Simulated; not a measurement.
## Sr2ZrO4: one change and its effect

System: Sr2ZrO4 (7 atoms in the cell).
Method of run 1: DFT, PBE, plane waves, PAW, no spin polarisation.

The structure derives from a Materials Project entry. The geometry comes from this level: r2SCAN. Text and figures count atoms from 1; the logs count them from 0 in places.

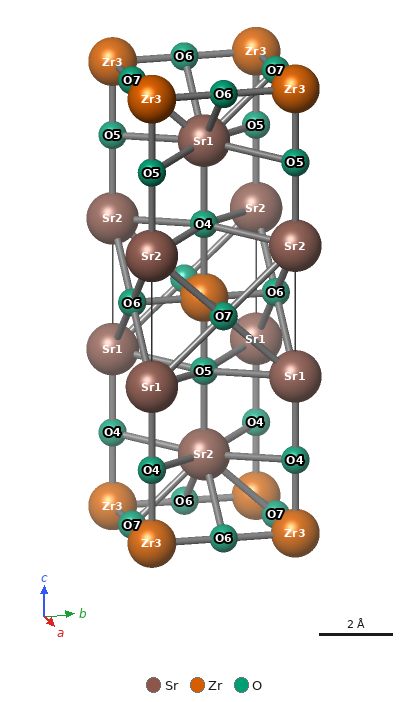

Figure 1. The input geometry (ball-and-stick view of the cell 2 times as large as that of the calculation, set on its symmetry axes, seen slightly off an axis; atoms are numbered from 1 in the order of the input). An atom can appear more than once, as a periodic image.

### Input, run 1
```yaml
crystal:
  lattice:
    - [-2.0602709373, 2.0602709373, 6.3759922633]
    - [2.0602709373, -2.0602709373, 6.3759922633]
    - [2.0602709373, 2.0602709373, -6.3759922633]
  atoms:
    - { symbol: Sr, position: [0.3528447201, 0.3528447201, 0.0] }
    - { symbol: Sr, position: [0.6471552799, 0.6471552799, 0.0] }
    - { symbol: Zr, position: [0.0, 0.0, 0.0] }
    - { symbol: O, position: [0.1652723855, 0.1652723855, 0.0] }
    - { symbol: O, position: [0.8347276145, 0.8347276145, 0.0] }
    - { symbol: O, position: [0.5, 0.0, 0.5] }
    - { symbol: O, position: [0.0, 0.5, 0.5] }
kpoints:
  mp_grid: { grid: [8, 8, 8] }
  band_path:
    path:
      - [0.0, 0.0, 0.0]
      - [0.0, 0.0, 0.5]
      - [0.25, 0.25, 0.25]
      - [0.0, 0.5, 0.0]
      - [0.5, 0.5, -0.5]
      - [0.276103162, 0.723896838, -0.276103162]
      - [-0.276103162, 0.276103162, 0.276103162]
      - [-0.052206324, 0.052206324, 0.5]
      - [0.5, 0.5, -0.052206324]
    npoints: 1
hamiltonian:
  xc: pbe
scf:
  occupations: { method: fixed }
  n_extra_bands: 5
output:
  forces: true
  stress: true
  eigenvalues: true
```

Launched with:
```bash
dft run input.yaml --threads 2 --pin off --max-ram 3686MiB --backend cpu --events-out ev --progress --plain --runs-dir out
```

Hardware: 2 threads of Arm Neoverse V2, 24 GiB of memory available, shared host.

### Output, shortened to warnings, some set-up lines, iterations and results (run 1)
```
Basis set: ecut = 420 eV, 2137 PW (Γ), FFT grids on a1+a3, a2+a3, a3, exchange–correlation on 60×60×96 points (8 copies of the dense FFT grid, shifted against one another)
Symmetry: 16 space group operations
k-points: 59 of 512
Initial density: superposition of atomic densities (neutral atoms: chi_scale 0, normalization atom), corrected by the library's trained network
[...]
SCF iter   1: F=—  HF=-13553.810465 eV  |F-HF|=—  |Δ(HF+E_count)|=         —  Δρ=1.26e-3  dr2=3.97e-3  ethr=1.77e-3  ⟨swp⟩=5.3  Hψ=8780  notcnv=0  defer=112
SCF iter   2: F=—  HF=-13553.810372 eV  |F-HF|=—  |Δ(HF+E_count)|=   9.31e-5  Δρ=6.25e-4  dr2=5.89e-4  ethr=7.09e-6  ⟨swp⟩=3.1  Hψ=4328  notcnv=0  defer=177
SCF iter   3: F=—  HF=-13553.810555 eV  |F-HF|=—  |Δ(HF+E_count)|=   1.83e-4  Δρ=3.47e-4  dr2=1.83e-4  ethr=1.05e-6  ⟨swp⟩=2.0  Hψ=3190  notcnv=0  defer=177
SCF iter   4: F=—  HF=-13553.810561 eV  |F-HF|=—  |Δ(HF+E_count)|=   6.09e-6  Δρ=1.38e-4  dr2=2.69e-5  ethr=3.27e-7  ⟨swp⟩=2.0  Hψ=2519  notcnv=0  defer=171
SCF iter   5: F=—  HF=-13553.810577 eV  |F-HF|=—  |Δ(HF+E_count)|=   1.67e-5  Δρ=3.75e-5  dr2=1.13e-6  ethr=4.80e-8  ⟨swp⟩=2.1  Hψ=3147  notcnv=0  defer=136
SCF iter   6: F=-13553.810579 eV  HF=-13553.810579 eV  |F-HF|=1.44e-7  |Δ(HF+E_count)|=   2.01e-6  Δρ=7.86e-6  dr2=6.95e-8  ethr=1.79e-10  ⟨swp⟩=13.6  Hψ=14211  notcnv=0
SCF 1 converged in 6 iterations: F = -13553.810579 eV  dr2 = 6.95e-8
NSCF: frozen V_eff on 9 k-points
SCF converged after 6 iterations
Free energy (F): -13553.810579 eV
Harris-Foulkes:  -13553.810579 eV  (|F-HF|=1.44e-7)
Internal energy: -13553.810579 eV  (E = F + TS)
E sigma→0 (E₀):  -13553.810579 eV
Fermi energy:    8.318278 eV
--- Per-component energies (eV) ---
  E_band       = -254.097774
  E_kinetic    = 1532.607780
  E_local      = -3500.534652  (includes V_loc(G=0)·N_el)
  E_nonlocal   = 670.644099
  E_hartree    = 1122.628056
  E_xc         = -809.995430
  E_vxc        = -900.115733  (∫ρ·V_xc dr)
  E_paw        = -8973.701157  (= ΣΔE_a)
  E_vpaw       = -301.961791  (= ΣTr[D̂ρ^β])
  E_aug_tail   = 0.009868  (compensation charges beyond the density's cutoff)
  E_ewald      = -3595.469144
  E_smearing   = -0.000000  (= −TS)
  E_closure    = -0.000000  (closes the sum)
  Σ components = -13553.810579   (vs F -13553.810579, Δ=0.00e0)
--- Forces (eV/Å), atoms counted from 1 ---
  atom   1  Sr     0.00000000     0.00000000    -0.04154897
  atom   2  Sr    -0.00000000    -0.00000000     0.04154897
  atom   3  Zr    -0.00000000     0.00000000     0.00000000
  atom   4  O      0.00000000    -0.00000000     0.13411226
  atom   5  O      0.00000000    -0.00000000    -0.13411226
  atom   6  O      0.00000000     0.00000000     0.00000000
  atom   7  O      0.00000000     0.00000000     0.00000000
  max |Σ_I F_I| component: 3.25e-19 eV/Å
--- Stress (GPa, compression-positive) ---
        2.483758       0.000000       0.000000
        0.000000       2.483758       0.000000
        0.000000       0.000000       2.241117
  P = ⅓ Tr σ = 2.4029 GPa (24.029 kbar)
```

Run 2 used a changed input.

### The two runs side by side

```tsv
quantity	run 1	run 2
outcome	converged	converged
free energy per atom (eV)	−1936.2587	−1941.8405
gap on the mesh (eV)	3.25	3.77
pressure (GPa)	2.40	0.00
largest force (eV/Å)	0.134	0.004
SCF iterations	6	8
irreducible k-points	59	59
plane waves at Γ	2137	2767
wall time (shared host)	6.8 s	15 s
```

Which change of the input explains these differences?

The change (lines with − go, lines with + come):
```diff
-  xc: pbe
+  xc: r2scan
```

The total energies belong to different methods, so their difference says nothing on which is more stable or more accurate. The gap on the mesh goes from 3.25 to 3.77 eV. The pressure goes from 2.40 to 0.00 GPa. The largest force goes from 0.134 to 0.004 eV/Å. The functional changes from PBE to r2SCAN. The SCF takes 8 iterations against 6. The default cutoff goes from 420 to 500 eV with the change. The plane waves at Γ go from 2137 to 2767. On the same kind of shared host run 2 took about 2.2 times as long.

### Output, shortened to warnings, some set-up lines, iterations and results (run 2)
```
Basis set: ecut = 500 eV, 2767 PW (Γ), FFT grids on a1+a3, a2+a3, a3, exchange–correlation on 128×128×216 points (64 copies of the dense FFT grid, shifted against one another)
Symmetry: 16 space group operations
k-points: 59 of 512
Initial density: superposition of atomic densities (neutral atoms: chi_scale 0, normalization atom), corrected by the library's trained network
[...]
SCF iter   1: F=—  HF=-13592.697778 eV  |F-HF|=—  |Δ(HF+E_count)|=         —  Δρ=9.99e-3  dr2=1.38e-1  dr2_τ=2.97e-1  ethr=1.77e-3  ⟨swp⟩=5.4  Hψ=8161  notcnv=0  defer=116
SCF iter   2: F=—  HF=-13592.884718 eV  |F-HF|=—  |Δ(HF+E_count)|=   1.87e-1  Δρ=5.16e-3  dr2=1.24e-2  dr2_τ=5.35e-3  ethr=2.46e-4  ⟨swp⟩=3.0  Hψ=4039  notcnv=0  defer=170
SCF iter   3: F=—  HF=-13592.884132 eV  |F-HF|=—  |Δ(HF+E_count)|=   5.86e-4  Δρ=2.18e-3  dr2=3.30e-3  dr2_τ=3.70e-4  ethr=2.21e-5  ⟨swp⟩=2.2  Hψ=3653  notcnv=0  defer=176
SCF iter   4: F=—  HF=-13592.883821 eV  |F-HF|=—  |Δ(HF+E_count)|=   3.11e-4  Δρ=6.49e-4  dr2=3.29e-4  dr2_τ=6.67e-5  ethr=5.89e-6  ⟨swp⟩=2.8  Hψ=2949  notcnv=0  defer=176
SCF iter   5: F=—  HF=-13592.883803 eV  |F-HF|=—  |Δ(HF+E_count)|=   1.79e-5  Δρ=2.03e-4  dr2=2.97e-5  dr2_τ=5.34e-6  ethr=5.87e-7  ⟨swp⟩=2.0  Hψ=2748  notcnv=0  defer=161
SCF iter   6: F=—  HF=-13592.883812 eV  |F-HF|=—  |Δ(HF+E_count)|=   9.31e-6  Δρ=5.00e-5  dr2=2.08e-6  dr2_τ=3.44e-7  ethr=5.30e-8  ⟨swp⟩=2.3  Hψ=2972  notcnv=0  defer=119
SCF iter   7: F=—  HF=-13592.883813 eV  |F-HF|=—  |Δ(HF+E_count)|=   9.64e-7  Δρ=1.33e-5  dr2=1.88e-7  dr2_τ=1.48e-8  ethr=3.71e-9  ⟨swp⟩=2.1  Hψ=3234  notcnv=0  defer=119
SCF iter   8: F=-13592.883813 eV  HF=-13592.883813 eV  |F-HF|=3.35e-10  |Δ(HF+E_count)|=   1.70e-8  Δρ=1.70e-6  dr2=3.32e-9  dr2_τ=5.87e-10  ethr=1.79e-10  ⟨swp⟩=15.0  …
SCF 1 converged in 8 iterations: F = -13592.883813 eV  dr2 = 3.32e-9
NSCF: frozen V_eff on 9 k-points
SCF converged after 8 iterations
Free energy (F): -13592.883813 eV
Harris-Foulkes:  -13592.883813 eV  (|F-HF|=3.35e-10)
Internal energy: -13592.883813 eV  (E = F + TS)
E sigma→0 (E₀):  -13592.883813 eV
Fermi energy:    7.993671 eV
--- Per-component energies (eV) ---
  E_band       = -297.664516
  E_kinetic    = 1536.499483
  E_local      = -3500.863654  (includes V_loc(G=0)·N_el)
  E_nonlocal   = 666.193549
  E_hartree    = 1124.535509
  E_xc         = -783.116791
  E_vxc        = -999.070033  (∫ρ·V_xc dr)
  E_paw        = -9040.082257  (= ΣΔE_a)
  E_vpaw       = -308.850799  (= ΣTr[D̂ρ^β])
  E_aug_tail   = 0.004070  (compensation charges beyond the density's cutoff)
  E_vtau       = 59.351105  (kinetic-family band-sum trace: ∫τ·v_τ [+ j·A + Jᵃ·Aᵃ] dr)
  E_ewald      = -3595.469144
  E_core_change = -0.584578  (= ΣΔE_core)
  E_smearing   = -0.000000  (= −TS)
  E_closure    = 0.000000  (closes the sum)
  Σ components = -13592.883813   (vs F -13592.883813, Δ=0.00e0)
--- Forces (eV/Å), atoms counted from 1 ---
  atom   1  Sr    -0.00000000    -0.00000000     0.00143833
  atom   2  Sr     0.00000000    -0.00000000    -0.00143833
  atom   3  Zr    -0.00000000     0.00000000     0.00000000
  atom   4  O      0.00000000    -0.00000000     0.00391336
  atom   5  O     -0.00000000     0.00000000    -0.00391336
  atom   6  O      0.00000000     0.00000000     0.00000000
  atom   7  O      0.00000000     0.00000000     0.00000000
  max |Σ_I F_I| component: 2.28e-18 eV/Å
--- Stress (GPa, compression-positive) ---
       -0.012540       0.000000      -0.000000
        0.000000      -0.012540       0.000000
        0.000000      -0.000000       0.029100
  P = ⅓ Tr σ = 0.0013 GPa (0.013 kbar)
```
